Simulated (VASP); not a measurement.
# Geometry relaxation, with input and output: HfO2 (part 1 of 6)

System: HfO2 (Pca2₁, 12 atoms in the cell).
Method: Kohn-Sham DFT of a periodic cell, RPBE with D3(BJ), VASP PAW PBE potentials, recommended, no spin polarisation (VASP 6.6.1).

The structure derives from a Materials Project entry. The run did not end well.

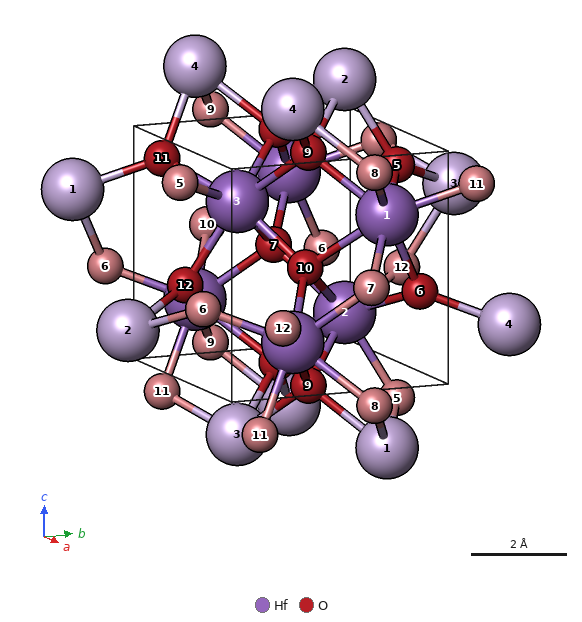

Figure 1. The structure as given in the input (ball-and-stick view of the cell of the calculation, seen slightly off an axis; neighbours outside the cell are drawn fainter; atoms are numbered from 1 in the order of the input). Near neighbours in the crystal (not all of them lie inside the picture): Hf has 7 O at 2.02 to 2.23 Å; O has 3 Hf at 2.02 to 2.13 Å; O has 4 Hf at 2.11 to 2.23 Å.

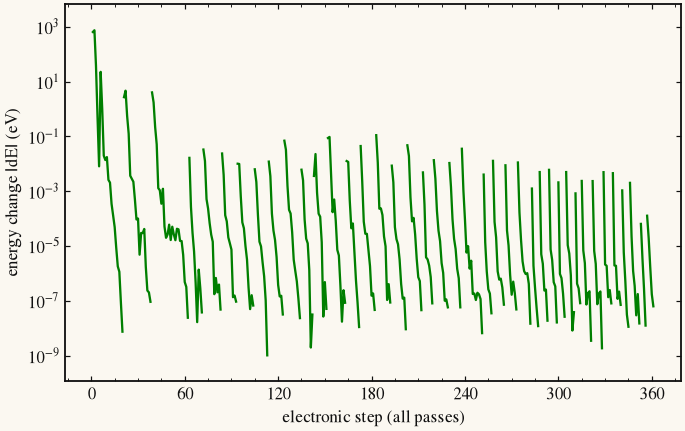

Figure 2. Convergence of the self-consistent field: energy change |dE| against the electronic step. Each stretch between dotted lines is the SCF of one geometry step of a relaxation. The 40 ionic steps take 4 to 24 electronic steps each. The density is held fixed in the first few steps, and dE rises again when its update begins.

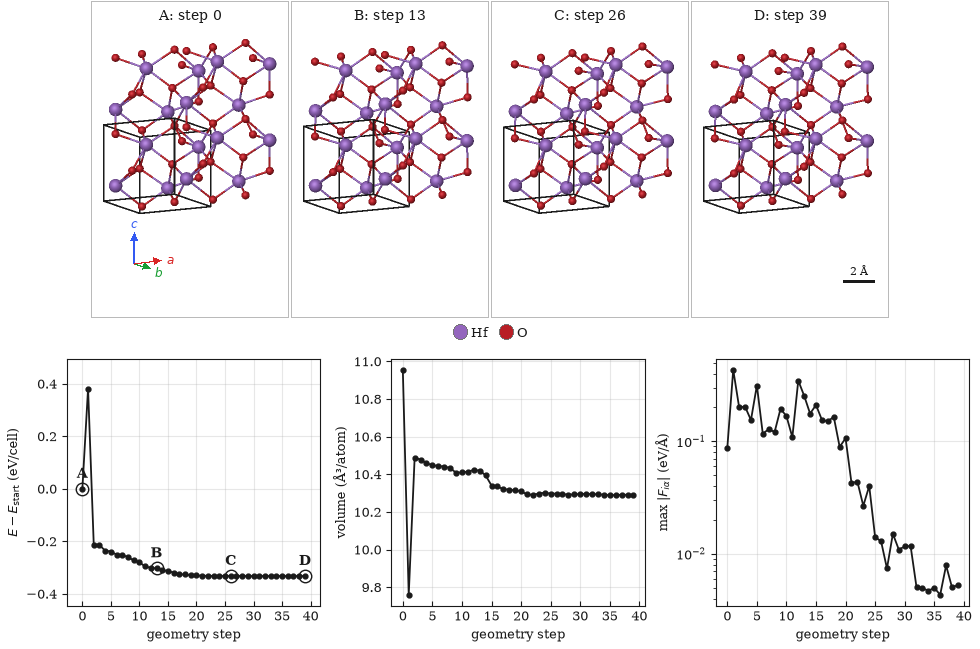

Figure 3. Frames of the relaxation (ball-and-stick view of the cell of the calculation, repeated 2 × 1 × 2, seen at an oblique angle) above the curves, on which the letters mark them (steps are counted from 0).

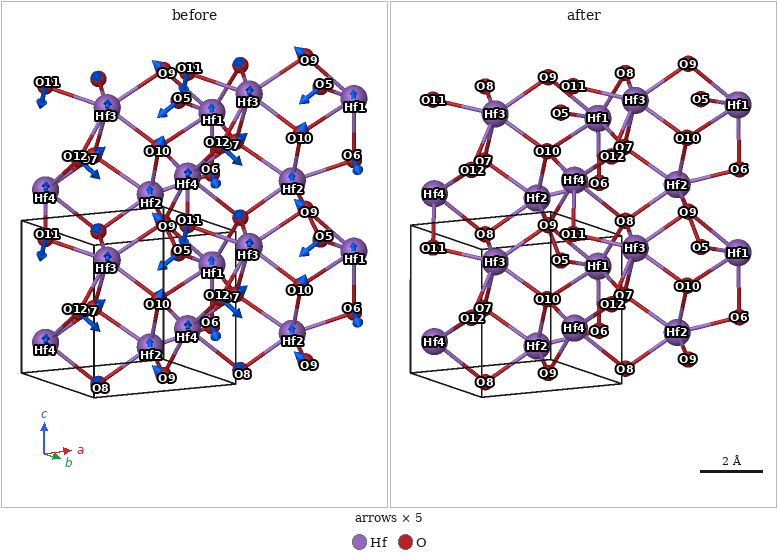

Figure 4. Before (left) and after (right) the relaxation, at one scale (ball-and-stick view of the cell of the calculation, repeated 2 × 1 × 2, seen at an oblique angle). The blue arrows give the displacements (without the part carried along by the change of the cell), magnified 5 times. The relaxation stopped without meeting its thresholds, so the last structure isn't shown to be converged. The largest moves relative to the cell, 0.19 Å, are those of O5, O6, O11 and O12. Largest moves by element: O 0.19 Å, Hf 0.06 Å. Cell: a 5.219 → 5.149 Å (−1.3 %), b 5.005 → 4.915 Å (−1.8 %), c 5.033 → 4.880 Å (−3.0 %). Volume −6.1 %. Among the contacts that change: Hf1–O8 2.227 → 2.114 Å, Hf1–O10 2.216 → 2.162 Å, Hf1–O5 2.121 → 2.078 Å, Hf1–O6 2.134 → 2.174 Å. Among the angles that change: Hf2–O12–Hf3 125.1° → 120.2°, Hf2–O8–Hf3 108.6° → 104.7°, Hf3–O12–Hf4 105.4° → 102.2°. The space group stays Pca2_1 (No. 29). After 39 geometry steps the energy has fallen by 0.332 eV per cell of the calculation. The largest force component goes from 0.088 to 0.0053 eV/Å. (Atoms are counted from 1 in the order of the input.)

The input and output of the run follow.

INCAR
```
  ALGO = Fast
  EDIFF = 1E-7
  EDIFFG = -0.005
  ENCUT = 600
  GGA = RP
  IBRION = 2
  ISIF = 3
  ISMEAR = -1
  IVDW = 12
  LASPH = True
  LCHARG = False
  LREAL = False
  LWAVE = False
  NELM = 80
  NSW = 40
  PREC = Accurate
  SIGMA = 0.05
```

KPOINTS
```
k-points
0
Gamma
  5 6 5
```

POSCAR
```
HfO2
1.0
    5.2194633600      0.0000000000      0.0000000000
    0.0000000000      5.0047636900      0.0000000000
    0.0000000000      0.0000000000      5.0326850500
Hf O
4 8
Direct
    0.9669940000      0.7325208200      0.7414403500
    0.5330060000      0.7325208200      0.2414403500
    0.4669940000      0.2674791800      0.7414403500
    0.0330060000      0.2674791800      0.2414403500
    0.6321274500      0.9286454000      0.8792672600
    0.8678725500      0.9286454000      0.3792672600
    0.2339485200      0.5398830500      0.4922923900
    0.2660514800      0.5398830500      0.9922923900
    0.7660514800      0.4601169500      0.9922923900
    0.7339485200      0.4601169500      0.4922923900
    0.1321274500      0.0713546000      0.8792672600
    0.3678725500      0.0713546000      0.3792672600
```

Run as:
```bash
cat potpaw_PBE.64/Hf_pv/POTCAR potpaw_PBE.64/O/POTCAR > POTCAR
mpirun -np 1 vasp_std > vasp.out
```

OSZICAR
```
N       E                     dE             d eps       ncg     rms          rms(c)
DAV:   1     0.642805434859E+03    0.64281E+03   -0.55447E+04  3744   0.190E+03
DAV:   2    -0.996521761933E+02   -0.74246E+03   -0.72620E+03  4768   0.460E+02
DAV:   3    -0.137400095387E+03   -0.37748E+02   -0.37649E+02  4424   0.946E+01
DAV:   4    -0.137885264746E+03   -0.48517E+00   -0.48437E+00  4568   0.119E+01
DAV:   5    -0.137893352507E+03   -0.80878E-02   -0.80817E-02  4416   0.140E+00    0.108E+02
RMM:   6    -0.115332515087E+03    0.22561E+02   -0.10198E+02  3744   0.362E+01    0.839E+01
RMM:   7    -0.116342351433E+03   -0.10098E+01   -0.19650E+01  3863   0.144E+01    0.497E+01
RMM:   8    -0.116322564846E+03    0.19787E-01   -0.22929E+00  3744   0.731E+00    0.967E+00
RMM:   9    -0.116308859090E+03    0.13706E-01   -0.72653E-01  4009   0.273E+00    0.390E+00
RMM:  10    -0.116291275545E+03    0.17584E-01   -0.68273E-02  3876   0.978E-01    0.227E+00
RMM:  11    -0.116288686188E+03    0.25894E-02   -0.83567E-02  3759   0.105E+00    0.130E+00
RMM:  12    -0.116286626923E+03    0.20593E-02   -0.84066E-03  3745   0.438E-01    0.676E-01
RMM:  13    -0.116286973582E+03   -0.34666E-03   -0.47101E-03  3752   0.250E-01    0.257E-01
RMM:  14    -0.116286841877E+03    0.13170E-03   -0.24071E-03  3745   0.195E-01    0.106E-01
RMM:  15    -0.116286792623E+03    0.49254E-04   -0.18893E-04  3800   0.593E-02    0.112E-01
RMM:  16    -0.116286783962E+03    0.86612E-05   -0.73942E-05  3873   0.297E-02    0.300E-02
RMM:  17    -0.116286785776E+03   -0.18137E-05   -0.11683E-05  4016   0.103E-02    0.229E-02
RMM:  18    -0.116286784619E+03    0.11562E-05   -0.68389E-06  3367   0.877E-03    0.560E-03
RMM:  19    -0.116286784532E+03    0.87396E-07   -0.13336E-06  3505   0.359E-03    0.556E-03
RMM:  20    -0.116286784540E+03   -0.75242E-08   -0.14639E-07  2247   0.126E-03
   1 F= -.13157990E+03 E0= -.13157990E+03  d E =-.131580E+03
       N       E                     dE             d eps       ncg     rms          rms(c)
DAV:   1    -0.118982986736E+03   -0.26962E+01   -0.14856E+02  3800   0.703E+01    0.498E+01
RMM:   2    -0.114341349483E+03    0.46416E+01   -0.17853E+01  3744   0.207E+01    0.172E+01
RMM:   3    -0.113782964535E+03    0.55838E+00   -0.28251E+00  3744   0.848E+00    0.439E+00
RMM:   4    -0.113658909801E+03    0.12405E+00   -0.60040E-01  3744   0.375E+00    0.193E+00
RMM:   5    -0.113662586643E+03   -0.36768E-02   -0.59883E-02  3750   0.130E+00    0.107E+00
RMM:   6    -0.113665425259E+03   -0.28386E-02   -0.20914E-02  4088   0.596E-01    0.104E+00
RMM:   7    -0.113663204805E+03    0.22205E-02   -0.15874E-02  3744   0.536E-01    0.245E-01
RMM:   8    -0.113663703571E+03   -0.49877E-03   -0.39703E-03  3768   0.271E-01    0.546E-01
RMM:   9    -0.113663610393E+03    0.93178E-04   -0.45541E-04  3762   0.104E-01    0.506E-01
RMM:  10    -0.113663509991E+03    0.10040E-03   -0.11777E-04  3847   0.455E-02    0.331E-01
RMM:  11    -0.113663514832E+03   -0.48411E-05   -0.25065E-05  4198   0.182E-02    0.319E-01
RMM:  12    -0.113663484734E+03    0.30098E-04   -0.14638E-05  3744   0.158E-02    0.264E-01
RMM:  13    -0.113663455132E+03    0.29602E-04   -0.28085E-05  3761   0.194E-02    0.181E-01
RMM:  14    -0.113663413258E+03    0.41873E-04   -0.15606E-04  6056   0.433E-02    0.600E-02
RMM:  15    -0.113663411506E+03    0.17527E-05   -0.10365E-05  4046   0.109E-02    0.765E-02
RMM:  16    -0.113663411744E+03   -0.23859E-06   -0.10138E-06  3259   0.426E-03    0.762E-02
RMM:  17    -0.113663411948E+03   -0.20352E-06   -0.16925E-07  2240   0.175E-03    0.701E-02
RMM:  18    -0.113663411855E+03    0.92472E-07   -0.10638E-07  2162   0.128E-03
   2 F= -.13119796E+03 E0= -.13119796E+03  d E =0.381945E+00
       N       E                     dE             d eps       ncg     rms          rms(c)
DAV:   1    -0.117679974857E+03   -0.40166E+01   -0.55481E+01  3792   0.420E+01    0.335E+01
RMM:   2    -0.115948351556E+03    0.17316E+01   -0.75049E+00  3744   0.131E+01    0.111E+01
RMM:   3    -0.115729378323E+03    0.21897E+00   -0.89645E-01  3744   0.459E+00    0.289E+00
RMM:   4    -0.115678077109E+03    0.51301E-01   -0.23242E-01  3744   0.224E+00    0.113E+00
RMM:   5    -0.115679372767E+03   -0.12957E-02   -0.25680E-02  3942   0.791E-01    0.117E+00
RMM:   6    -0.115680452072E+03   -0.10793E-02   -0.72256E-03  4018   0.355E-01    0.144E+00
RMM:   7    -0.115680102228E+03    0.34984E-03   -0.23542E-03  3744   0.224E-01    0.658E-01
RMM:   8    -0.115678875141E+03    0.12271E-02   -0.55042E-03  3834   0.259E-01    0.409E-01
RMM:   9    -0.115678926567E+03   -0.51426E-04   -0.56925E-04  3921   0.102E-01    0.452E-01
RMM:  10    -0.115678946552E+03   -0.19985E-04   -0.19585E-04  3976   0.477E-02    0.487E-01
RMM:  11    -0.115678920088E+03    0.26464E-04   -0.60546E-05  3947   0.304E-02    0.421E-01
RMM:  12    -0.115678859832E+03    0.60256E-04   -0.30137E-04  4638   0.765E-02    0.114E-01
RMM:  13    -0.115678876400E+03   -0.16567E-04   -0.11177E-04  3872   0.417E-02    0.234E-01
RMM:  14    -0.115678927057E+03   -0.50658E-04   -0.12864E-04  4144   0.355E-02    0.285E-01
RMM:  15    -0.115678953396E+03   -0.26339E-04   -0.28447E-05  3936   0.181E-02    0.257E-01
RMM:  16    -0.115678969728E+03   -0.16332E-04   -0.15312E-05  3765   0.150E-02    0.294E-01
RMM:  17    -0.115678927080E+03    0.42648E-04   -0.15758E-05  3760   0.159E-02    0.242E-01
RMM:  18    -0.115678886453E+03    0.40627E-04   -0.59558E-05  4958   0.265E-02    0.149E-01
RMM:  19    -0.115678871039E+03    0.15415E-04   -0.15900E-05  3855   0.143E-02    0.116E-01
RMM:  20    -0.115678855820E+03    0.15219E-04   -0.35277E-05  4456   0.199E-02    0.541E-02
RMM:  21    -0.115678851046E+03    0.47738E-05   -0.13887E-05  3825   0.132E-02    0.227E-02
RMM:  22    -0.115678850558E+03    0.48765E-06   -0.28766E-06  3971   0.618E-03    0.115E-02
RMM:  23    -0.115678850234E+03    0.32395E-06   -0.16943E-06  3401   0.438E-03    0.371E-03
RMM:  24    -0.115678850210E+03    0.24243E-07   -0.49115E-07  2842   0.243E-03
   3 F= -.13179389E+03 E0= -.13179389E+03  d E =-.213991E+00
       N       E                     dE             d eps       ncg     rms          rms(c)
DAV:   1    -0.115662391812E+03    0.16458E-01   -0.85171E-03  4128   0.521E-01    0.386E-01
RMM:   2    -0.115662123516E+03    0.26830E-03   -0.11496E-03  3744   0.162E-01    0.125E-01
RMM:   3    -0.115662092814E+03    0.30702E-04   -0.14341E-04  3744   0.585E-02    0.326E-02
RMM:   4    -0.115662086512E+03    0.63014E-05   -0.37913E-05  3744   0.286E-02    0.151E-02
RMM:   5    -0.115662086980E+03   -0.46726E-06   -0.43430E-06  3977   0.101E-02    0.167E-02
RMM:   6    -0.115662086996E+03   -0.16780E-07   -0.15517E-06  3410   0.524E-03    0.236E-02
RMM:   7    -0.115662088377E+03   -0.13808E-05   -0.13514E-06  3312   0.449E-03    0.458E-03
RMM:   8    -0.115662088664E+03   -0.28676E-06   -0.12618E-06  3306   0.393E-03    0.858E-03
RMM:   9    -0.115662088702E+03   -0.37948E-07   -0.14751E-07  2177   0.157E-03
   4 F= -.13179399E+03 E0= -.13179399E+03  d E =-.214089E+00
       N       E                     dE             d eps       ncg     rms          rms(c)
DAV:   1    -0.115628998424E+03    0.33090E-01   -0.64017E+00  3744   0.135E+01    0.195E+00
RMM:   2    -0.115641623846E+03   -0.12625E-01   -0.17460E-01  3744   0.223E+00    0.103E+00
RMM:   3    -0.115642139686E+03   -0.51584E-03   -0.22306E-02  3901   0.765E-01    0.387E-01
RMM:   4    -0.115642372264E+03   -0.23258E-03   -0.41546E-03  4016   0.281E-01    0.254E-01
RMM:   5    -0.115642440759E+03   -0.68495E-04   -0.61844E-04  4153   0.107E-01    0.222E-01
RMM:   6    -0.115642466843E+03   -0.26083E-04   -0.19266E-04  3751   0.686E-02    0.212E-01
RMM:   7    -0.115642452528E+03    0.14315E-04   -0.40849E-05  3767   0.312E-02    0.245E-02
RMM:   8    -0.115642452353E+03    0.17563E-06   -0.20038E-05  3778   0.186E-02    0.679E-03
RMM:   9    -0.115642453039E+03   -0.68599E-06   -0.50079E-06  3752   0.101E-02    0.680E-03
RMM:  10    -0.115642453244E+03   -0.20576E-06   -0.13560E-06  3616   0.437E-03    0.108E-02
RMM:  11    -0.115642452851E+03    0.39291E-06   -0.15476E-06  3445   0.470E-03    0.569E-03
RMM:  12    -0.115642452803E+03    0.48240E-07   -0.13881E-07  2184   0.158E-03
   5 F= -.13181516E+03 E0= -.13181516E+03  d E =-.211715E-01
       N       E                     dE             d eps       ncg     rms          rms(c)
DAV:   1    -0.115618697386E+03    0.23755E-01   -0.19922E+00  3744   0.753E+00    0.113E+00
RMM:   2    -0.115622627050E+03   -0.39297E-02   -0.54134E-02  3744   0.125E+00    0.598E-01
RMM:   3    -0.115622759931E+03   -0.13288E-03   -0.68530E-03  3884   0.427E-01    0.216E-01
RMM:   4    -0.115622839579E+03   -0.79648E-04   -0.13392E-03  4031   0.157E-01    0.147E-01
RMM:   5    -0.115622860246E+03   -0.20667E-04   -0.18860E-04  4129   0.592E-02    0.134E-01
RMM:   6    -0.115622872777E+03   -0.12531E-04   -0.78392E-05  3747   0.418E-02    0.135E-01
RMM:   7    -0.115622865341E+03    0.74361E-05   -0.16351E-05  3750   0.194E-02    0.246E-02
RMM:   8    -0.115622865205E+03    0.13636E-06   -0.11469E-05  3750   0.133E-02    0.445E-03
RMM:   9    -0.115622865361E+03   -0.15662E-06   -0.25727E-06  3577   0.721E-03    0.500E-03
RMM:  10    -0.115622865455E+03   -0.93860E-07   -0.54365E-07  2880   0.282E-03
   6 F= -.13181838E+03 E0= -.13181838E+03  d E =-.243857E-01
       N       E                     dE             d eps       ncg     rms          rms(c)
DAV:   1    -0.115612797554E+03    0.10068E-01   -0.49535E+00  3744   0.118E+01    0.135E+00
RMM:   2    -0.115622676179E+03   -0.98786E-02   -0.11599E-01  3744   0.184E+00    0.722E-01
RMM:   3    -0.115623324124E+03   -0.64794E-03   -0.14340E-02  3953   0.590E-01    0.324E-01
RMM:   4    -0.115623397018E+03   -0.72895E-04   -0.22545E-03  3888   0.217E-01    0.151E-01
RMM:   5    -0.115623441596E+03   -0.44577E-04   -0.47023E-04  4178   0.846E-02    0.108E-01
RMM:   6    -0.115623451807E+03   -0.10211E-04   -0.59842E-05  3963   0.348E-02    0.226E-02
RMM:   7    -0.115623448591E+03    0.32165E-05   -0.26328E-05  3744   0.238E-02    0.193E-02
RMM:   8    -0.115623448894E+03   -0.30392E-06   -0.44516E-06  4024   0.923E-03    0.103E-02
RMM:   9    -0.115623448844E+03    0.50039E-07   -0.14742E-06  3574   0.519E-03    0.620E-03
RMM:  10    -0.115623449005E+03   -0.16086E-06   -0.72251E-07  3107   0.310E-03    0.235E-03
RMM:  11    -0.115623448938E+03    0.67659E-07   -0.12445E-07  2181   0.156E-03
   7 F= -.13183036E+03 E0= -.13183036E+03  d E =-.119869E-01
       N       E                     dE             d eps       ncg     rms          rms(c)
DAV:   1    -0.115617152679E+03    0.62963E-02   -0.10833E+00  3816   0.553E+00    0.630E-01
RMM:   2    -0.115619309157E+03   -0.21565E-02   -0.25269E-02  3744   0.860E-01    0.337E-01
RMM:   3    -0.115619450906E+03   -0.14175E-03   -0.31223E-03  3957   0.275E-01    0.153E-01
RMM:   4    -0.115619465319E+03   -0.14413E-04   -0.48714E-04  3883   0.101E-01    0.703E-02
RMM:   5    -0.115619475020E+03   -0.97007E-05   -0.10236E-04  4178   0.394E-02    0.503E-02
RMM:   6    -0.115619477582E+03   -0.25620E-05   -0.13589E-05  3974   0.163E-02    0.990E-03
RMM:   7    -0.115619476788E+03    0.79393E-06   -0.60685E-06  3744   0.113E-02    0.907E-03
RMM:   8    -0.115619476892E+03   -0.10402E-06   -0.99992E-07  3628   0.436E-03    0.548E-03
RMM:   9    -0.115619476893E+03   -0.10314E-08   -0.32056E-07  2572   0.245E-03
   8 F= -.13183173E+03 E0= -.13183173E+03  d E =-.133564E-01
       N       E                     dE             d eps       ncg     rms          rms(c)
DAV:   1    -0.115607465943E+03    0.12011E-01   -0.23344E+00  3752   0.763E+00    0.696E-01
RMM:   2    -0.115611025858E+03   -0.35599E-02   -0.42659E-02  3744   0.108E+00    0.326E-01
RMM:   3    -0.115611176657E+03   -0.15080E-03   -0.53131E-03  3925   0.336E-01    0.123E-01
RMM:   4    -0.115611213170E+03   -0.36513E-04   -0.85906E-04  3951   0.118E-01    0.781E-02
RMM:   5    -0.115611229833E+03   -0.16663E-04   -0.13913E-04  4230   0.431E-02    0.516E-02
RMM:   6    -0.115611233811E+03   -0.39784E-05   -0.19520E-05  3814   0.225E-02    0.266E-02
RMM:   7    -0.115611233429E+03    0.38203E-06   -0.44885E-06  4013   0.918E-03    0.389E-03
RMM:   8    -0.115611233575E+03   -0.14531E-06   -0.91614E-07  3274   0.387E-03    0.383E-03
RMM:   9    -0.115611233728E+03   -0.15308E-06   -0.12611E-07  2225   0.155E-03    0.122E-03
RMM:  10    -0.115611233760E+03   -0.31891E-07   -0.35659E-08  2152   0.755E-04
   9 F= -.13183944E+03 E0= -.13183944E+03  d E =-.770467E-02
       N       E                     dE             d eps       ncg     rms          rms(c)
DAV:   1    -0.115541644706E+03    0.69589E-01   -0.20998E+01  3744   0.229E+01    0.211E+00
RMM:   2    -0.115574205439E+03   -0.32561E-01   -0.39996E-01  3744   0.330E+00    0.987E-01
RMM:   3    -0.115575776090E+03   -0.15707E-02   -0.49341E-02  3933   0.103E+00    0.387E-01
RMM:   4    -0.115575985734E+03   -0.20964E-03   -0.74424E-03  3901   0.362E-01    0.230E-01
RMM:   5    -0.115576139561E+03   -0.15383E-03   -0.14187E-03  4238   0.136E-01    0.169E-01
RMM:   6    -0.115576171538E+03   -0.31977E-04   -0.18362E-04  3847   0.683E-02    0.843E-02
RMM:   7    -0.115576168364E+03    0.31738E-05   -0.43645E-05  3875   0.302E-02    0.990E-03
RMM:   8    -0.115576169610E+03   -0.12462E-05   -0.11156E-05  4258   0.131E-02    0.101E-02
RMM:   9    -0.115576170124E+03   -0.51380E-06   -0.18687E-06  3877   0.596E-03    0.395E-03
RMM:  10    -0.115576170247E+03   -0.12281E-06   -0.28513E-07  2361   0.256E-03    0.375E-03
RMM:  11    -0.115576170223E+03    0.23523E-07   -0.85308E-08  2203   0.121E-03
  10 F= -.13185258E+03 E0= -.13185258E+03  d E =-.208450E-01
       N       E                     dE             d eps       ncg     rms          rms(c)
```

The RPBE+D3(BJ) cell relaxation behind this (12 atoms in its input) lasted 58 min of wall time on one MPI rank of Intel Xeon 6975P-C (Granite Rapids). The host was shared with other jobs, which can slow a run.
